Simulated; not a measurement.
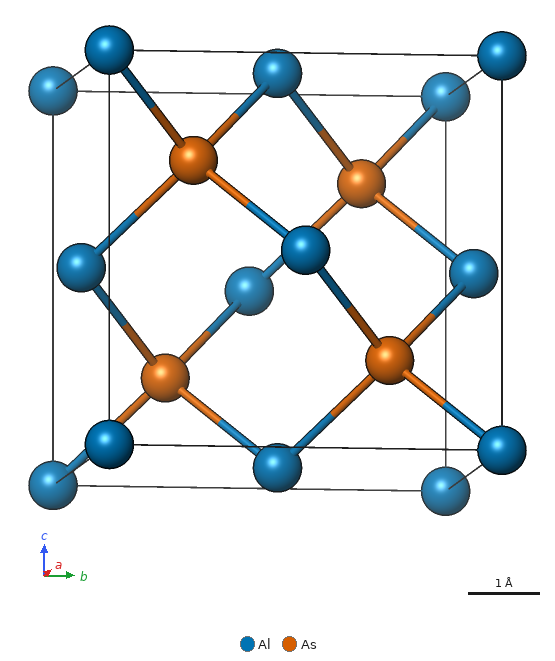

Normal modes of crystalline AlAs relaxed at −1 GPa, space group F-43m (No. 216), at the zone centre. The picture is a ball-and-stick view of the conventional cell (4 times the calculation's cell), seen from a free direction. Lengths and directions refer to the drawn axes.

Level of theory: DFT LDA, scalar-relativistic, plane waves, PAW. Settings: plane-wave cutoff 420 eV; k-point mesh 8 × 8 × 8; occupations fixed; target pressure -1 GPa; no spin polarisation.

Frequencies are those without the non-analytic (LO–TO) term.

### Which optical modes does it have, at what frequencies, and is it stable there?

The calculation's cell holds 2 atoms, so there are 3 optical modes, in 1 level. The optical modes span T₂. No level is unstable.

```
level  symmetry  frequency (cm⁻¹)                    activity
    1        T₂               353  infrared- and Raman-active
```

The displacement patterns (one member of each degenerate set):

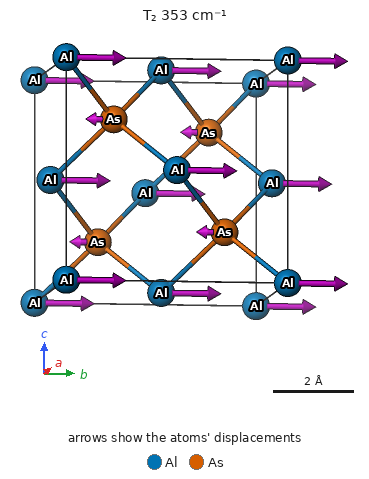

The LDA phonon run behind this needed 87 s of wall time on one thread (processor not recorded). Command: `dft run input.yaml --threads 1 --pin off --max-ram 1228MiB --backend cpu --events-out ev --progress --plain --runs-dir out`. The program was a development build.
